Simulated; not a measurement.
# Geometry relaxation of C (part 2 of 2)

Continued. System: C (R-3m, 4 atoms in the cell). Method: DFT PBE+D3(BJ), scalar-relativistic, plane waves, PAW, no spin polarisation; cutoff 420 eV, 18×18×18 k-mesh, Gaussian smearing of 0.1 eV. The structure derives from an entry of the Crystallography Open Database.

Geometry of the input (Å; fractional positions):
```
1.2300  0.7101  11.1500
-1.2300  0.7101  11.1500
0.0000  -1.4203  11.1500
C  0.0500  0.0500  0.0500
C  0.9500  0.9500  0.9500
C  0.2830  0.2830  0.2830
C  0.7170  0.7170  0.7170
```

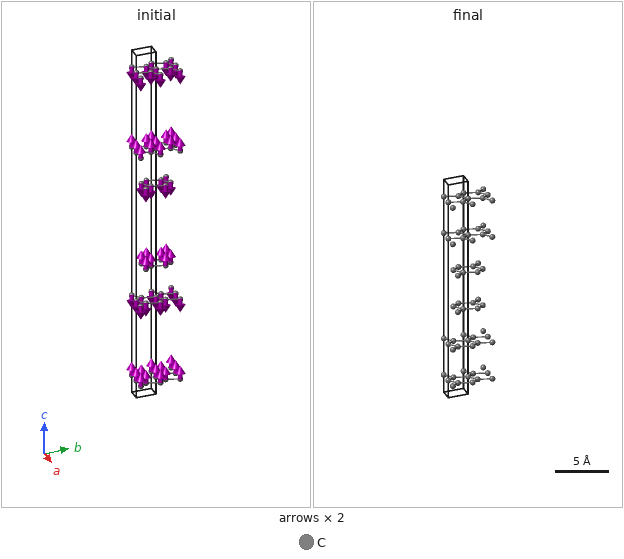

*Before (left) and after (right) the relaxation, at one scale (ball-and-stick view of the cell 3 times as large as that of the calculation, set on its symmetry axes, repeated 2 × 2 × 1, seen slightly off an axis). The pink arrows give the displacements (without the part carried along by the change of the cell), magnified 2 times.*

Over 19 geometry steps the energy falls by 24.6 meV per atom. The largest force component goes from 0.19 to 0.00015 eV/Å. The pressure goes from 1.14 to −0.02 GPa. The line search rejected the trial step at point 17 (counted from 0) and went back. The basis was re-selected 4 times at an unchanged geometry, which shifts the energy a little without any move. The largest moves relative to the cell, 0.65 Å, are those of C1 and C2. Cell: a = b 2.460 → 2.465 Å (+0.2 %), c 33.450 → 20.804 Å (−37.8 %). Volume −37.6 %. The space group stays R-3m (No. 166). The energy change given includes the shifts at the re-selections in mid-walk, which come without any move. A last SCF at the same geometry on a re-selected plane-wave basis shifts the energy by +0.1 meV per atom. (Atoms are counted from 1 in the order of the input.)

```
basis re-selected at this cell: Δ(F+E_penalty+E_count) = +4.707e-4 eV, ΔP = -0.010 GPa vs the last step (what re-selecting the basis moved, of the pressure what is left beyond the Pulay correction that the steps carried, after the strain that the cell walked since its last selection, with what the two solves' SCF thresholds leave and, on support functions, any second-order correction that the steps lacked; it is no measure of the basis error at this ecutwfc). This SCF's stress stands 2.85e-2 GPa from its target on what of the cell is left free (relax.cell.stress_tol is 5.00e-2 GPa) and its largest allowed force component is 1.49e-4 eV/Å (relax.f_tol is 5.00e-3 eV/Å): within both
SCF converged after 5 iterations
Free energy (F): -1004.323246 eV
Harris-Foulkes:  -1004.323246 eV  (|F-HF|=2.18e-11)
Internal energy: -1004.323093 eV  (E = F + TS)
E sigma→0 (E₀):  -1004.323170 eV
Entropy (-TS):   -0.000153 eV (-0.038 meV/atom)
Fermi energy:    6.628349 eV
--- Per-component energies (eV) ---
  E_band       = -40.018185
  E_kinetic    = 363.773133
  E_local      = -649.147386  (includes V_loc(G=0)·N_el)
  E_nonlocal   = 109.224572
  E_hartree    = 200.574961
  E_xc         = -192.056070
  E_vxc        = -237.793871  (∫ρ·V_xc dr)
  E_paw        = -397.384621  (= ΣΔE_a)
  E_vpaw       = -27.224564  (= ΣTr[D̂ρ^β])
  E_aug_tail   = 0.000031  (compensation charges beyond the density's cutoff)
  E_ewald      = -438.706148
  E_disp       = -0.601563  (pairwise vdW)
  E_smearing   = -0.000153  (= −TS)
  E_closure    = 0.000000  (closes the sum)
  Σ components = -1004.323246   (vs F -1004.323246, Δ=0.00e0)
--- Forces (eV/Å), atoms counted from 1 ---
  atom   1  C      0.00000000    -0.00000000    -0.00012715
  atom   2  C      0.00000000     0.00000000     0.00012715
  atom   3  C      0.00000000    -0.00000000    -0.00014936
  atom   4  C      0.00000000     0.00000000     0.00014936
  max |Σ_I F_I| component: 0.00e0 eV/Å
--- Stress (GPa, compression-positive) ---
       -0.017719       0.000000      -0.000000
        0.000000      -0.017719       0.000000
       -0.000000       0.000000      -0.028474
  P = ⅓ Tr σ = -0.0213 GPa (-0.213 kbar)
--- Band table (eV; the first three rows and the last of 580) ---
  k-point 0: bands = ["-12.9982", "-12.7611", "-1.7668", "-0.0916", "3.6117", "3.6117", "3.6131", "3.6131", "10.6630", "14.9869", "14.9869", "14.9953"]
  k-point 1: bands = ["-12.9245", "-12.6890", "-1.6764", "-0.0087", "3.3101", "3.3185", "3.4529", "3.4584", "10.7568", "15.0274", "15.0306", "15.3006"]
  k-point 2: bands = ["-12.7039", "-12.4727", "-1.4058", "0.2389", "2.4859", "2.5045", "3.0343", "3.0438", "11.0386", "15.0575", "15.0778", "16.1866"]
  k-point 579: bands = ["-12.9069", "-12.8585", "-1.1131", "-0.8951", "3.6043", "3.6043", "3.6215", "3.6215", "12.8299", "13.3042", "14.9640", "14.9640"]
--- Relaxed structure (20 steps of the walk, 19 accepted, 5 SCFs on fresh bases) ---
  F+E_penalty+E_count = -1004.32324597 eV   max|allowed force component| = 1.494e-4 eV/Å   (the final SCF, on the basis selected at the relaxed cell)
  cell:  # Å, volume = 36.4877 Å³
    - [1.2324394248507429, 0.7115492336871169, 6.9346591406120845]
    - [-1.2324394248507429, 0.7115492336871169, 6.9346591406120845]
    - [-1.826491611643268e-32, -1.4230984674053295, 6.934659140608893]
  atoms:
    - { symbol: C, position: [0.0811523475236253, 0.0811523475236253, 0.08115234752362543] }
    - { symbol: C, position: [0.9188476524763747, 0.9188476524763747, 0.9188476524763747] }
    - { symbol: C, position: [0.2521616088190219, 0.2521616088190219, 0.2521616088190217] }
    - { symbol: C, position: [0.7478383911809782, 0.7478383911809782, 0.7478383911809784] }
```

Trajectory as extended XYZ (Å, eV, eV/Å), 25 frames, from step=1 to step=25:
```
4
Lattice="1.2300 0.7101 11.1500 -1.2300 0.7101 11.1500 0.0000 -1.4203 11.1500" Properties=species:S:1:pos:R:3:forces:R:3 step=1 energy=-1004.22540 pressure_GPa=1.14
C     0.0000    0.0000    1.6725    0.0000   0.0000   0.1852
C     0.0000    0.0000   31.7775    0.0000   0.0000  -0.1852
C     0.0000    0.0000    9.4664    0.0000   0.0000   0.1692
C     0.0000    0.0000   23.9837    0.0000   0.0000  -0.1692
4
Lattice="1.2320 0.7113 11.1468 -1.2320 0.7113 11.1468 0.0000 -1.4225 11.1468" Properties=species:S:1:pos:R:3:forces:R:3 step=2 energy=-1004.22718 pressure_GPa=0.19
C     0.0000    0.0000    1.7588    0.0000   0.0000  -0.0575
C     0.0000    0.0000   31.6817    0.0000   0.0000   0.0575
C     0.0000    0.0000    9.3904    0.0000   0.0000  -0.0335
C     0.0000    0.0000   24.0501    0.0000   0.0000   0.0335
4
Lattice="1.2323 0.7115 11.1063 -1.2323 0.7115 11.1063 0.0000 -1.4230 11.1063" Properties=species:S:1:pos:R:3:forces:R:3 step=3 energy=-1004.22927 pressure_GPa=0.11
C     0.0000    0.0000    1.7074    0.0000   0.0000  -0.0229
C     0.0000    0.0000   31.6114    0.0000   0.0000   0.0229
C     0.0000    0.0000    9.3998    0.0000   0.0000  -0.0229
C     0.0000    0.0000   23.9190    0.0000   0.0000   0.0229
4
Lattice="1.2326 0.7116 11.0795 -1.2326 0.7116 11.0795 0.0000 -1.4232 11.0795" Properties=species:S:1:pos:R:3:forces:R:3 step=4 energy=-1004.22969 pressure_GPa=0.02
C     0.0000    0.0000    1.7023    0.0000   0.0000  -0.0064
C     0.0000    0.0000   31.5361    0.0000   0.0000   0.0064
C     0.0000    0.0000    9.3772    0.0000   0.0000  -0.0079
C     0.0000    0.0000   23.8612    0.0000   0.0000   0.0079
4
Lattice="1.2327 0.7117 10.8623 -1.2327 0.7117 10.8623 0.0000 -1.4234 10.8623" Properties=species:S:1:pos:R:3:forces:R:3 step=5 energy=-1004.23263 pressure_GPa=0.02
C     0.0000    0.0000    1.6951    0.0000   0.0000   0.0034
C     0.0000    0.0000   30.8919    0.0000   0.0000  -0.0034
C     0.0000    0.0000    9.1667    0.0000   0.0000  -0.0031
C     0.0000    0.0000   23.4203    0.0000   0.0000   0.0031
4
Lattice="1.2327 0.7117 10.7462 -1.2327 0.7117 10.7462 0.0000 -1.4234 10.7462" Properties=species:S:1:pos:R:3:forces:R:3 step=6 energy=-1004.23411 pressure_GPa=0.01
C     0.0000    0.0000    1.7049    0.0000   0.0000   0.0035
C     0.0000    0.0000   30.5337    0.0000   0.0000  -0.0035
C     0.0000    0.0000    9.0407    0.0000   0.0000   0.0025
C     0.0000    0.0000   23.1980    0.0000   0.0000  -0.0025
4
Lattice="1.2328 0.7117 10.7073 -1.2328 0.7117 10.7073 0.0000 -1.4235 10.7073" Properties=species:S:1:pos:R:3:forces:R:3 step=7 energy=-1004.23455 pressure_GPa=-0.00
C     0.0000    0.0000    1.7068    0.0000   0.0000   0.0002
C     0.0000    0.0000   30.4152    0.0000   0.0000  -0.0002
C     0.0000    0.0000    9.0001    0.0000   0.0000   0.0001
C     0.0000    0.0000   23.1219    0.0000   0.0000  -0.0001
4
Lattice="1.2328 0.7117 10.7073 -1.2328 0.7117 10.7073 0.0000 -1.4235 10.7073" Properties=species:S:1:pos:R:3:forces:R:3 step=8 energy=-1004.23101 pressure_GPa=-0.10
C     0.0000    0.0000    1.7068    0.0000   0.0000   0.0001
C     0.0000    0.0000   30.4152    0.0000   0.0000  -0.0001
C     0.0000    0.0000    9.0001    0.0000   0.0000   0.0001
C     0.0000    0.0000   23.1219    0.0000   0.0000  -0.0001
4
Lattice="1.2328 0.7118 10.1646 -1.2328 0.7118 10.1646 0.0000 -1.4235 10.1646" Properties=species:S:1:pos:R:3:forces:R:3 step=9 energy=-1004.23894 pressure_GPa=-0.05
C     0.0000    0.0000    1.7062    0.0000   0.0000  -0.0013
C     0.0000    0.0000   28.7876    0.0000   0.0000   0.0013
C     0.0000    0.0000    8.4581    0.0000   0.0000  -0.0036
C     0.0000    0.0000   22.0357    0.0000   0.0000   0.0036
4
Lattice="1.2327 0.7117 9.9671 -1.2327 0.7117 9.9671 0.0000 -1.4234 9.9671" Properties=species:S:1:pos:R:3:forces:R:3 step=10 energy=-1004.24137 pressure_GPa=-0.03
C     0.0000    0.0000    1.7091    0.0000   0.0000   0.0032
C     0.0000    0.0000   28.1922    0.0000   0.0000  -0.0032
C     0.0000    0.0000    8.2574    0.0000   0.0000   0.0018
C     0.0000    0.0000   21.6440    0.0000   0.0000  -0.0018
4
Lattice="1.2327 0.7117 9.7408 -1.2327 0.7117 9.7408 0.0000 -1.4234 9.7408" Properties=species:S:1:pos:R:3:forces:R:3 step=11 energy=-1004.24412 pressure_GPa=-0.04
C     0.0000    0.0000    1.7086    0.0000   0.0000   0.0034
C     0.0000    0.0000   27.5137    0.0000   0.0000  -0.0034
C     0.0000    0.0000    8.0316    0.0000   0.0000   0.0004
C     0.0000    0.0000   21.1908    0.0000   0.0000  -0.0004
4
Lattice="1.2327 0.7117 9.7408 -1.2327 0.7117 9.7408 0.0000 -1.4234 9.7408" Properties=species:S:1:pos:R:3:forces:R:3 step=12 energy=-1004.23796 pressure_GPa=-0.11
C     0.0000    0.0000    1.7086    0.0000   0.0000   0.0034
C     0.0000    0.0000   27.5137    0.0000   0.0000  -0.0034
C     0.0000    0.0000    8.0316    0.0000   0.0000   0.0001
C     0.0000    0.0000   21.1908    0.0000   0.0000  -0.0001
4
Lattice="1.2326 0.7116 9.2096 -1.2326 0.7116 9.2096 0.0000 -1.4233 9.2096" Properties=species:S:1:pos:R:3:forces:R:3 step=13 energy=-1004.24839 pressure_GPa=0.14
C     0.0000    0.0000    1.6766    0.0000   0.0000   0.0030
C     0.0000    0.0000   25.9523    0.0000   0.0000  -0.0030
C     0.0000    0.0000    7.5332    0.0000   0.0000  -0.0250
C     0.0000    0.0000   20.0957    0.0000   0.0000   0.0250
4
Lattice="1.2328 0.7118 8.7228 -1.2328 0.7118 8.7228 0.0000 -1.4236 8.7228" Properties=species:S:1:pos:R:3:forces:R:3 step=14 energy=-1004.26029 pressure_GPa=-0.02
C     0.0000    0.0000    1.7007    0.0000   0.0000   0.0241
C     0.0000    0.0000   24.4677    0.0000   0.0000  -0.0241
C     0.0000    0.0000    7.0207    0.0000   0.0000   0.0049
C     0.0000    0.0000   19.1477    0.0000   0.0000  -0.0049
4
Lattice="1.2329 0.7118 8.1785 -1.2329 0.7118 8.1785 0.0000 -1.4236 8.1785" Properties=species:S:1:pos:R:3:forces:R:3 step=15 energy=-1004.27713 pressure_GPa=-0.09
C     0.0000    0.0000    1.6983    0.0000   0.0000   0.0229
C     0.0000    0.0000   22.8372    0.0000   0.0000  -0.0229
C     0.0000    0.0000    6.4794    0.0000   0.0000  -0.0102
C     0.0000    0.0000   18.0562    0.0000   0.0000   0.0102
4
Lattice="1.2329 0.7118 7.6347 -1.2329 0.7118 7.6347 0.0000 -1.4236 7.6347" Properties=species:S:1:pos:R:3:forces:R:3 step=16 energy=-1004.30064 pressure_GPa=-0.14
C     0.0000    0.0000    1.6845    0.0000   0.0000   0.0365
C     0.0000    0.0000   21.2196    0.0000   0.0000  -0.0365
C     0.0000    0.0000    5.9491    0.0000   0.0000  -0.0186
C     0.0000    0.0000   16.9550    0.0000   0.0000   0.0186
4
Lattice="1.2329 0.7118 7.0911 -1.2329 0.7118 7.0911 0.0000 -1.4236 7.0911" Properties=species:S:1:pos:R:3:forces:R:3 step=17 energy=-1004.32581 pressure_GPa=-0.04
C     0.0000    0.0000    1.6608    0.0000   0.0000   0.0419
C     0.0000    0.0000   19.6125    0.0000   0.0000  -0.0419
C     0.0000    0.0000    5.4290    0.0000   0.0000  -0.0180
C     0.0000    0.0000   15.8443    0.0000   0.0000   0.0180
4
Lattice="1.2326 0.7117 6.7444 -1.2326 0.7117 6.7444 0.0000 -1.4233 6.7444" Properties=species:S:1:pos:R:3:forces:R:3 step=18 energy=-1004.32356 pressure_GPa=0.51 accepted=F
C     0.0000    0.0000    1.6955    0.0000   0.0000  -0.0567
C     0.0000    0.0000   18.5376    0.0000   0.0000   0.0567
C     0.0000    0.0000    5.0490    0.0000   0.0000   0.0406
C     0.0000    0.0000   15.1841    0.0000   0.0000  -0.0406
4
Lattice="1.2302 0.7102 7.0931 -1.2302 0.7102 7.0931 0.0000 -1.4205 7.0931" Properties=species:S:1:pos:R:3:forces:R:3 step=19 energy=-1004.32846 pressure_GPa=1.73
C     0.0000    0.0000    1.7100    0.0000   0.0000  -0.0033
C     0.0000    0.0000   19.5692    0.0000   0.0000   0.0033
C     0.0000    0.0000    5.3834    0.0000   0.0000  -0.0176
C     0.0000    0.0000   15.8958    0.0000   0.0000   0.0176
4
Lattice="1.2327 0.7117 7.0626 -1.2327 0.7117 7.0626 0.0000 -1.4234 7.0626" Properties=species:S:1:pos:R:3:forces:R:3 step=20 energy=-1004.33011 pressure_GPa=0.01
C     0.0000    0.0000    1.7129    0.0000   0.0000   0.0028
C     0.0000    0.0000   19.4749    0.0000   0.0000  -0.0028
C     0.0000    0.0000    5.3493    0.0000   0.0000  -0.0027
C     0.0000    0.0000   15.8384    0.0000   0.0000   0.0027
4
Lattice="1.2327 0.7117 7.0626 -1.2327 0.7117 7.0626 0.0000 -1.4234 7.0626" Properties=species:S:1:pos:R:3:forces:R:3 step=21 energy=-1004.32199 pressure_GPa=-0.33
C     0.0000    0.0000    1.7129    0.0000   0.0000   0.0026
C     0.0000    0.0000   19.4749    0.0000   0.0000  -0.0026
C     0.0000    0.0000    5.3493    0.0000   0.0000  -0.0027
C     0.0000    0.0000   15.8384    0.0000   0.0000   0.0027
4
Lattice="1.2325 0.7116 6.9585 -1.2325 0.7116 6.9585 0.0000 -1.4232 6.9585" Properties=species:S:1:pos:R:3:forces:R:3 step=22 energy=-1004.32504 pressure_GPa=-0.00
C     0.0000    0.0000    1.6945    0.0000   0.0000   0.0009
C     0.0000    0.0000   19.1810    0.0000   0.0000  -0.0009
C     0.0000    0.0000    5.2635    0.0000   0.0000   0.0016
C     0.0000    0.0000   15.6121    0.0000   0.0000  -0.0016
4
Lattice="1.2325 0.7116 6.9585 -1.2325 0.7116 6.9585 0.0000 -1.4232 6.9585" Properties=species:S:1:pos:R:3:forces:R:3 step=23 energy=-1004.32319 pressure_GPa=-0.08
C     0.0000    0.0000    1.6945    0.0000   0.0000   0.0010
C     0.0000    0.0000   19.1810    0.0000   0.0000  -0.0010
C     0.0000    0.0000    5.2635    0.0000   0.0000   0.0016
C     0.0000    0.0000   15.6121    0.0000   0.0000  -0.0016
4
Lattice="1.2324 0.7115 6.9347 -1.2324 0.7115 6.9347 0.0000 -1.4231 6.9347" Properties=species:S:1:pos:R:3:forces:R:3 step=24 energy=-1004.32372 pressure_GPa=-0.01
C     0.0000    0.0000    1.6883    0.0000   0.0000  -0.0001
C     0.0000    0.0000   19.1157    0.0000   0.0000   0.0001
C     0.0000    0.0000    5.2460    0.0000   0.0000  -0.0002
C     0.0000    0.0000   15.5580    0.0000   0.0000   0.0002
4
Lattice="1.2324 0.7115 6.9347 -1.2324 0.7115 6.9347 0.0000 -1.4231 6.9347" Properties=species:S:1:pos:R:3:forces:R:3 step=25 energy=-1004.32325 pressure_GPa=-0.02
C     0.0000    0.0000    1.6883    0.0000   0.0000  -0.0001
C     0.0000    0.0000   19.1157    0.0000   0.0000   0.0001
C     0.0000    0.0000    5.2460    0.0000   0.0000  -0.0001
C     0.0000    0.0000   15.5580    0.0000   0.0000   0.0001
```

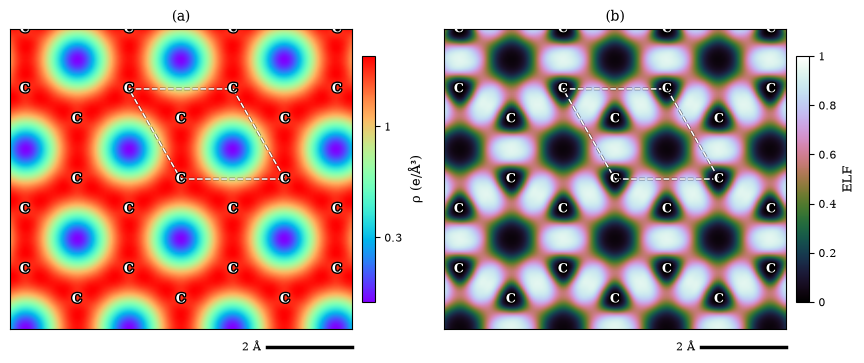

*(a) valence charge density (pseudo); (b) electron localisation function on the (001) plane of the conventional cell.*

C–C (1.42 Å): ρ at the midpoint is about 2 e/Å³; the ELF peaks at about 0.95 between the atoms (a shared electron pair). Away from the nuclei the density in this plane falls to 0.15 e/Å³ at its lowest. The fields are those of the smooth PAW valence density.

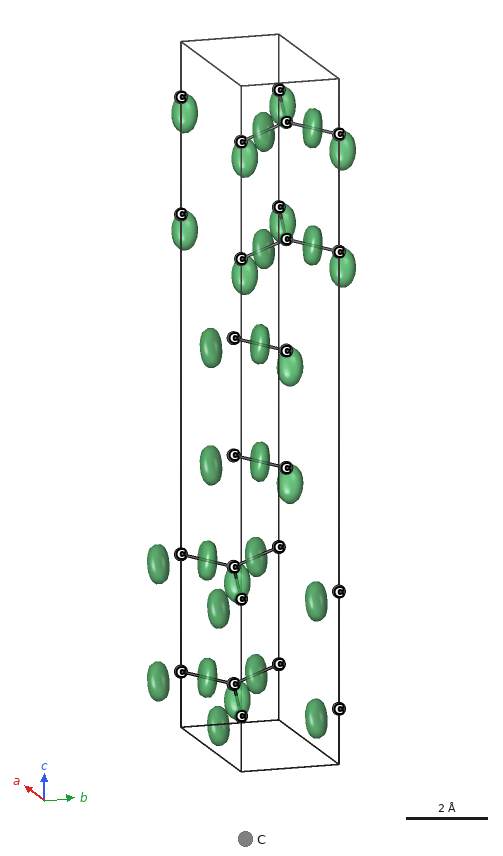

*Isosurface of the electron localisation function at 0.85 (green), seen at an oblique angle. Core shells and regions of very low density are left out. Sticks mark near contacts. The outline is the cell set on symmetry axes.*

The ELF exceeds this value in 18 regions between bonded C–C atoms (shared pairs), counted in one cell of 12 atoms. 

Key numbers:

```tsv
quantity	value
outcome	converged
space group (tolerance 0.01 Å)	R-3m (166)
electrons treated	16
free energy	−1004.3232 eV
Fermi energy	6.628 eV
gap on the k-point mesh	0.25 eV
pressure	−0.02 GPa
final volume	36.49 Å³
largest force (length of the vector) at the end	under 0.001 eV/Å
final cell	a = 7.079 Å, b = 7.079 Å, c = 7.079 Å, α = 20.05°, β = 20.05°, γ = 20.05°
hardware	2 threads of Intel Xeon @ 2.50GHz (Skylake/Cascade Lake), 32 GiB of memory available, shared host
wall time	7 min (CPU time 14 min)
peak memory	0.74 GiB
```
